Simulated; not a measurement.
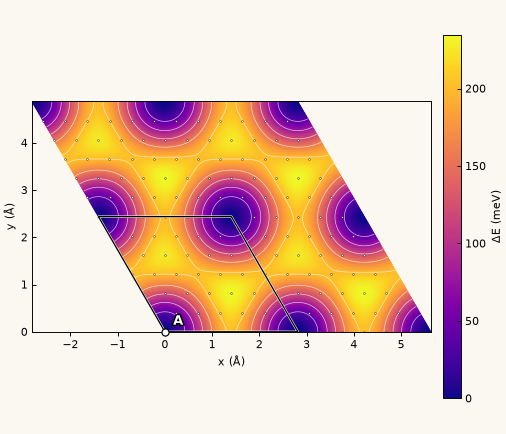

H on an Al(001) slab cut from the P6_3/mmc phase, its upper half relaxed before the scan (36 atoms of substrate and one adsorbate in a 2 × 2 cell). 
- H is moved over the surface cell at a fixed height above a rigid substrate; the origin of the map has the adsorbate above Al33; the height is held at 2.50 Å.
- Places are given modulo a cell vector. The map is drawn in real space over the plane of the surface.
- The scan uses a 6 × 6 grid; 10 points were computed and 26 follow by symmetry.
- Places are given in fractions of the 1 × 1 surface cell.
- Energies: meV, counted from the lowest grid point.
- The runs have no spin polarisation, so an open-shell adsorbate far from the surface lies too high. At a fixed height the lowest place need not be the adsorption site.
- The calculation used DFT PBE+D3(BJ), scalar-relativistic, plane waves, PAW. Settings: cutoff 420 eV, k-mesh 6×6×1, gaussian smearing 0.1 eV, no spin polarisation.

In the figure: a smooth colour map with a few white contour lines, dots at the grid points, the outline of one cell of the 2 × 2 shown, the point A. Between grid points the surface is interpolated.

What is the easiest way out of the well at A, and how high is the barrier?

The easiest path leads from the well at the top site over a surface Al atom, (0/6, 0/6) of the cell vectors to its copy one period on. Its highest point lies about 200 meV above the bottom of the first well on the interpolated surface, at a bridge site between two Al atoms, (0/6, 3/6) of the cell vectors. This is the barrier on the constrained surface; relaxing the other coordinates would change it.

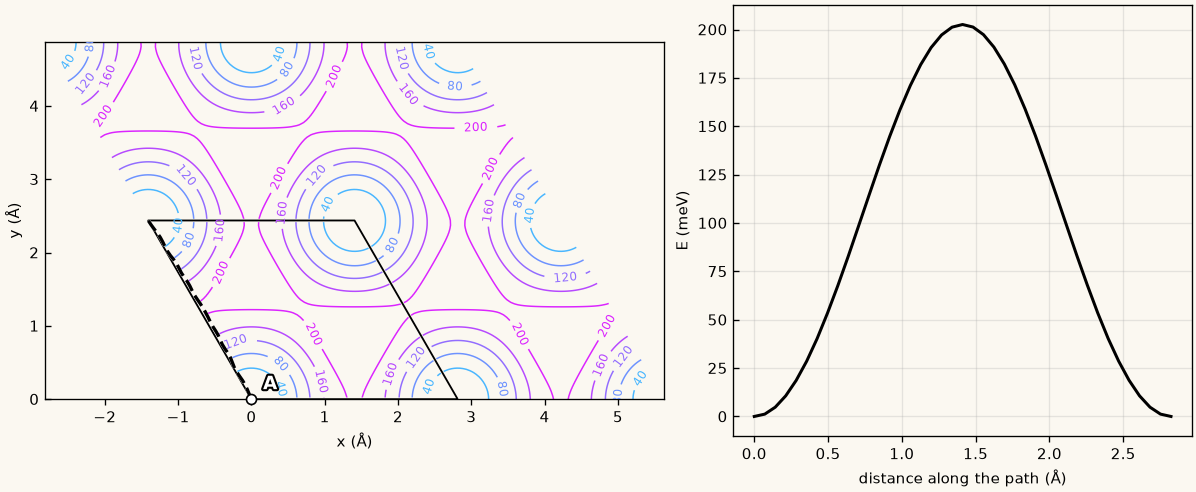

Drawn: contour lines labelled in meV, a line along the lowest path, the outline of one cell of the 2 × 2 shown, the energy along the path at the right. Between grid points the surface is interpolated.

PAW datasets: the set soft_1.

Timing: the run behind this (37 atoms in its input) took 9.9 min on 2 threads of Intel Xeon Platinum 8488C (Sapphire Rapids). Launch command: `dft run input.yaml --threads 2 --pin off --max-ram 6144MiB --backend cpu --events-out ev --progress --plain --runs-dir out`. The host was shared, and the program was a development build.
